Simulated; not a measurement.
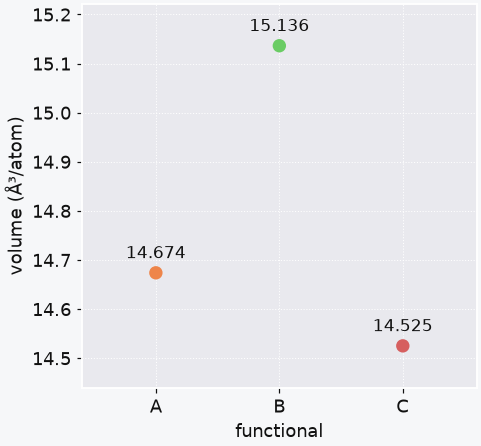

Plotted: volume by functional for MnPt₃, space group Pm-3m (No. 221). The labels are replaced by letters. In alphabetical order the cases are: PBE; PBE+D3(BJ); PBEsol.

The given structure:
```yaml
crystal:
  lattice:
    - [3.90000, 0.00000, 0.00000]
    - [0.00000, 3.90000, 0.00000]
    - [0.00000, 0.00000, 3.90000]
  atoms:
    - { symbol: Mn, position: [0.00000, 0.00000, 0.00000] }
    - { symbol: Pt, position: [0.00000, 0.50000, 0.50000] }
    - { symbol: Pt, position: [0.50000, 0.00000, 0.50000] }
    - { symbol: Pt, position: [0.50000, 0.50000, 0.00000] }
```

How it was computed, with an electronic-structure code: volume and cell lengths of one structure relaxed by several density functionals; plane waves with PAW datasets, Γ-centred k mesh. All runs: collinear spin. The state reached is ferromagnetic.

| setting | value |
| --- | --- |
| occupations | Gaussian |
| smearing width | 0.1 eV |

The space group named is that of the starting cell.

Which letter stands for which functional?

Answer. A: PBE+D3(BJ) (14.7 Å³/atom); B: PBE (15.1 Å³/atom); C: PBEsol (14.5 Å³/atom).

Wall times with 4 atoms in the input, where recorded: PBE cell relaxation, 2.5 min on one thread of Arm Neoverse V2; PBE+D3(BJ) cell relaxation, 2.9 min on one thread of Arm Neoverse V1; PBEsol cell relaxation, 3.6 min on one thread of Arm Neoverse V1. The times give a sense of scale, and aren't a controlled comparison. The hosts were shared, and the program was a development build.
